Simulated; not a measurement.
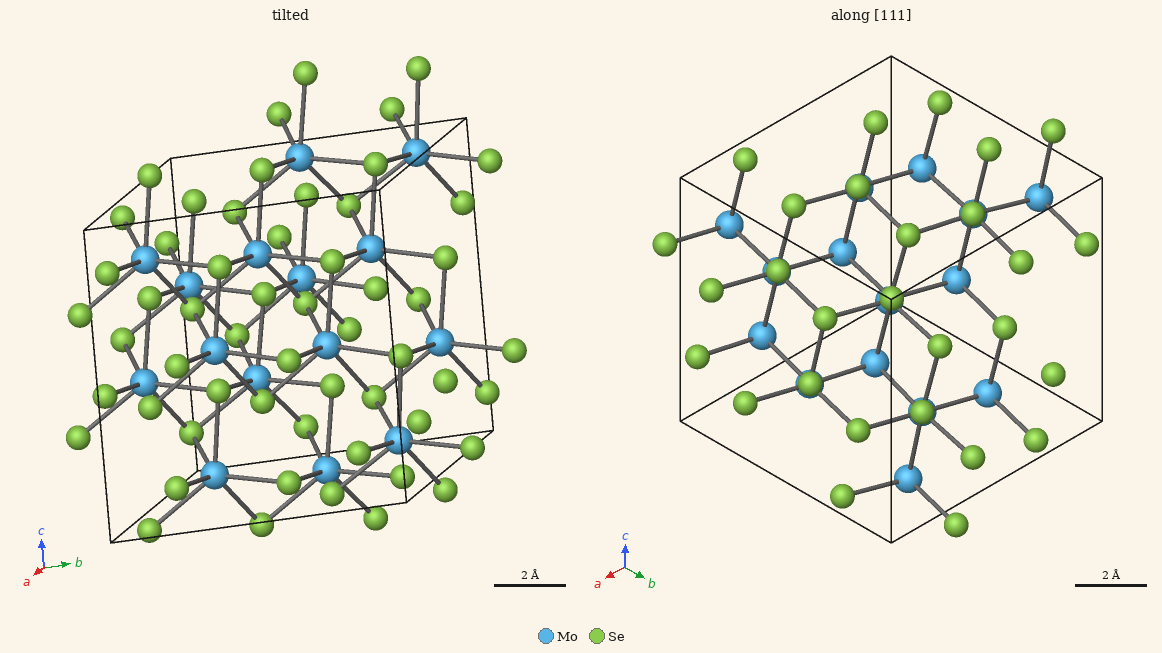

Crystal structure, ball-and-stick style, seen slightly off an axis and along [111]. The simulation cell is outlined; an atom on or near a face, edge or corner is repeated at each equivalent position. A few atoms beyond the faces are included. Cell: a = 10.197 Å, b = 10.197 Å, c = 10.197 Å, α = 71.91°, β = 71.91°, γ = 71.91°.

What can be read from this drawing?

- Formula: Mo6Se13.
- Its lattice is rhombohedral (trigonal R), its space group R3 (No. 146).
- With Z = 2, the cell contains 12 Mo, 26 Se.
- Mo sits among six Se in a trigonal prismatic arrangement at about 2.5 Å. Some metal-metal contacts may not be counted.
- Neighbours within bonding distance: Se 2 to 3 (mean 2.8). Some metal-metal contacts may not be counted.
- The contacts within bonding distance build Mo6Se13 layers parallel to (111).

The structure comes from a structure listed in the Materials Project, repeated into a supercell with a point defect put in. The atoms were relaxed in a fixed cell with DFT PBE, scalar-relativistic, plane waves, PAW.

The PBE relaxation behind this (38 atoms in its input) took 3.2 min (wall time) on 4 threads of Intel Xeon 6975P-C (Granite Rapids), with a peak memory of 5.8 GiB. The host was shared, so the time is rough. The program was a development build.
